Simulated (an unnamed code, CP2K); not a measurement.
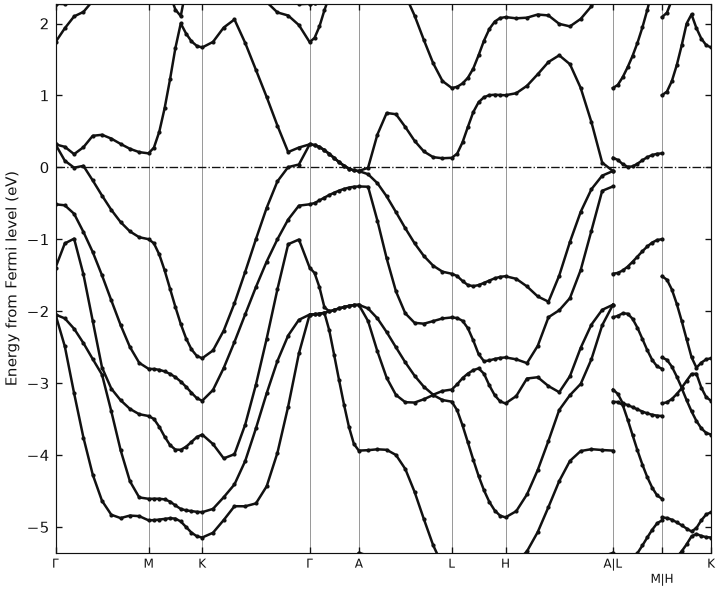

Band structure. Energies are counted from the Fermi level.

### Which system does the plot belong to?
A. CsCl-type TlBr, space group Pm-3m (No. 221), 2 atoms in the cell (cubic a = 3.980 Å); PBEsol
B. Ga, space group I4/mmm (No. 139), 1 atom in the primitive cell (a = 2.769 Å, c = 4.622 Å (tetragonal axes)); PBEsol
C. ZnGeAs$_{2}$, space group P3m1, 4 atoms in the cell, relaxed with r2SCAN (a = 4.006 Å, c = 6.571 Å (hexagonal axes)); PBE

C. A metal: bands cross the Fermi level along this path. At K the nearest levels lie 2.65 eV below and 1.67 eV above the Fermi level. A hexagonal (primitive) lattice: the path Γ–M–K–Γ–A–L–H–A|L–M|H–K runs through the special points of its Brillouin zone.

Method: PBE, unnamed-code PAW set, no spin polarisation, no spin-orbit coupling, 12×12×4 k mesh, 420 eV cutoff, Fermi-Dirac smearing of 0.02 eV (unnamed code).

Spin-orbit coupling is left out, which matters for As. A semilocal functional can make such a compound a metal by letting its bands overlap. The usual form of ZnGeAs2 is chalcopyrite. Bands are joined in order of energy, so crossings between the computed points show as kinks or gaps.

Wall time of the runs: PBEsol band structure in the unnamed code (2 atoms), 3.6 s on 2 threads of Intel Xeon at 2.5 GHz (Skylake/Cascade Lake); PBE band structure in the unnamed code (4 atoms), 21 s on 2 threads (processor not recorded). Each time covers all that its run computed. Some hosts were shared with other jobs. The unnamed code was a development build.
